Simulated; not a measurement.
Consider CaHg.

```
Hg Ca
1.0
     3.46097    0.00000    0.00000
     0.00000    3.46097    0.00000
     0.00000    0.00000    3.46097
Hg Ca
1 1
Direct
  0.50000 0.50000 0.50000
  0.00000 0.00000 0.00000
```

Space group Pm-3m; a structure from a database of computed crystals, not necessarily the ambient phase; computed pressure about 20 GPa in this cell.

All numbers below come from an electronic-structure code, Kohn-Sham DFT of a periodic cell, PBE, built-in PAW.

> Predict the valence pseudo-density and electron localisation function between the atoms.

Ca–Hg (3.00 Å): ρ at the midpoint is about 0.18 e/Å³, with its minimum of 0.16 e/Å³ about 1.3 Å from Ca; the ELF is about 0.20 at the midpoint; no shared electron pair shows on this line.

> Metal or insulator at this level of theory?

It has no gap at the Fermi level at this level of theory.

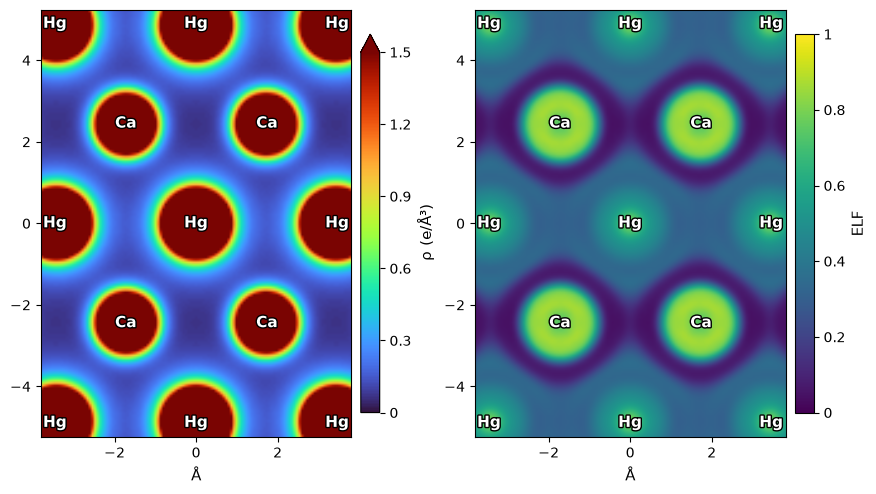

Computed valence pseudo-density and electron localisation function on the (11̄0) plane of the conventional cell, in this order. 

In a PAW calculation such maps are meaningful between the atoms, not at the nuclei.

The PBE cell relaxation behind this (2 atoms in its input) took 6.7 s (wall time) on 2 threads of Intel Xeon at 2.7 GHz, with a peak memory of 0.35 GiB. The command was `dft run input.yaml --threads 2 --pin off --max-ram 5632MiB --backend cpu --events-out ev --progress --plain --runs-dir out`. The host was shared, so the time is rough. The program was a development build.
